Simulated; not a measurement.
System: SrO, space group P6_3/mmc (No. 194).

Starting cell:
```yaml
crystal:
  lattice:
    - [3.55329, 0.00000, 0.00000]
    - [-1.77664, 3.07724, 0.00000]
    - [0.00000, 0.00000, 6.21730]
  atoms:
    - { symbol: Sr, position: [0.33333, 0.66667, 0.25000] }
    - { symbol: Sr, position: [0.66667, 0.33333, 0.75000] }
    - { symbol: O, position: [0.00000, 0.00000, 0.00000] }
    - { symbol: O, position: [0.00000, 0.00000, 0.50000] }
```

How it was computed, with an electronic-structure code: deformation of a crystal at fixed volume, lengths along the axis scaled against those across it, fractional coordinates fixed, by plane-wave density functional theory with PAW datasets, free energies less that of the undisturbed cell, pressure positive in compression; scalar-relativistic. Level: LDA, no spin polarisation.

wave cutoff 420 eV; k mesh 9×9×4; occupations Gaussian; smearing width 0.05 eV; k shift (0, 0, 0) (mesh steps); start as given; path axial; axis direction (0, 0, 1) (Cartesian unit vector).

Describe the result: the energy change and pressure against relative axial ratio. The relative axial ratio takes the values 0.80, 0.85, 0.92, 0.96, 1.00, 1.05, 1.10, 1.20, 1.30.

The energy change is 287 meV/atom at relative axial ratio 0.80 and 528 meV/atom at 1.30; the lowest computed point is at relative axial ratio 1.00 (0 meV/atom). The pressure falls from −4.256 GPa at relative axial ratio 0.80 to −8.704 GPa at 1.30.

```csv
axial ratio relative to the start,energy change (meV/atom),pressure (GPa)
0.80,287,-4.256
0.85,152,-4.547
0.92,39,-4.977
0.96,8,-5.276
1.00,0,-5.626
1.05,19,-6.128
1.10,69,-6.679
1.20,250,-7.799
1.30,528,-8.704
```

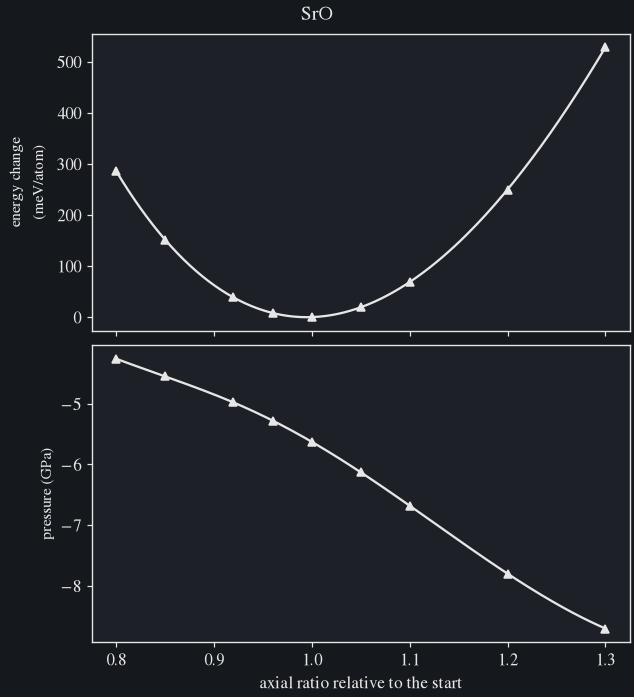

Note: odd k mesh can miss points on the zone edge; reference crystal is not relaxed; the atomic fractions, and in a volume scan the shape, are frozen while scaling, which makes layered, chain and framework solids too stiff.

Timing: 9 of the runs behind this (LDA single point; inputs of 4 atoms) took 1.9 to 2.5 s of wall time each (median 2.1 s), on one thread (processor not recorded). The program was a development build.
